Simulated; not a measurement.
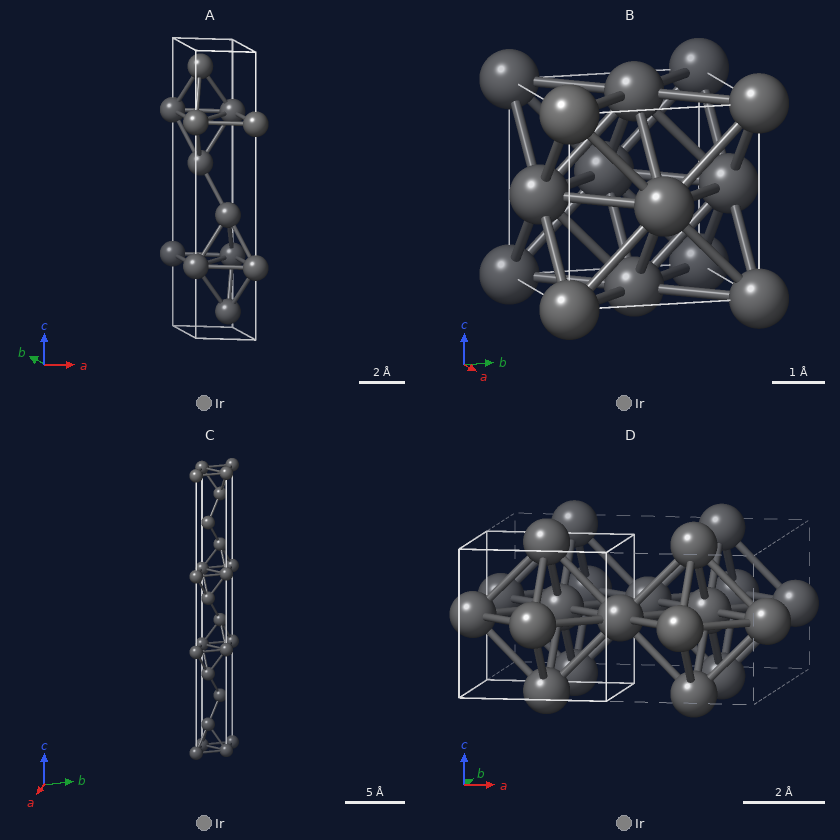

Four structures of Ir, each relaxed to rest (conventional cells in solid outline, small ones repeated, each panel with its own scale). Method: DFT PBE, scalar-relativistic, plane waves, PAW, without spin polarisation.

> Name the structure in each panel.

A: 6 atoms a cell on a primitive hexagonal lattice, P6_3/mmc; B: face-centred cubic (Cu type), Fm-3m; C: 11 atoms a cell on a primitive hexagonal lattice, P-3m1; D: 3 atoms a cell on a primitive cubic lattice, Pm-3m.

> Which of these is lowest in energy, and how far above it do the others lie?

B, then C (+21 meV/atom), A (+30 meV/atom) and D (+782 meV/atom), energies at zero smearing.

> Collect the results in a table.

| panel | structure | E − E(lowest) (meV/atom) | volume (Å³/atom) | gap (eV) |
| --- | --- | --- | --- | --- |
| B | Fm-3m | 0 | 14.5 | metal |
| C | P-3m1 | 21 | 14.5 | metal |
| A | P6_3/mmc | 30 | 14.5 | metal |
| D | Pm-3m | 782 | 17.3 | metal |

Some of these may be structure types tried for this composition rather than known phases, and the most stable form need not be among them. Gaps are taken on the k-mesh, the band path or extra points of each run.

Wall times: PBE single point (3 atoms), 0.89 s on 4 threads; PBE cell relaxation (3 runs, 3 to 11 atoms), 32 s to 4.7 min each on one thread. They ran on Intel Xeon 6975P-C (Granite Rapids) or Intel Xeon Platinum 8488C (Sapphire Rapids), where recorded. Each time covers all that its run computed. Some hosts were shared with other jobs. The program was a development build.
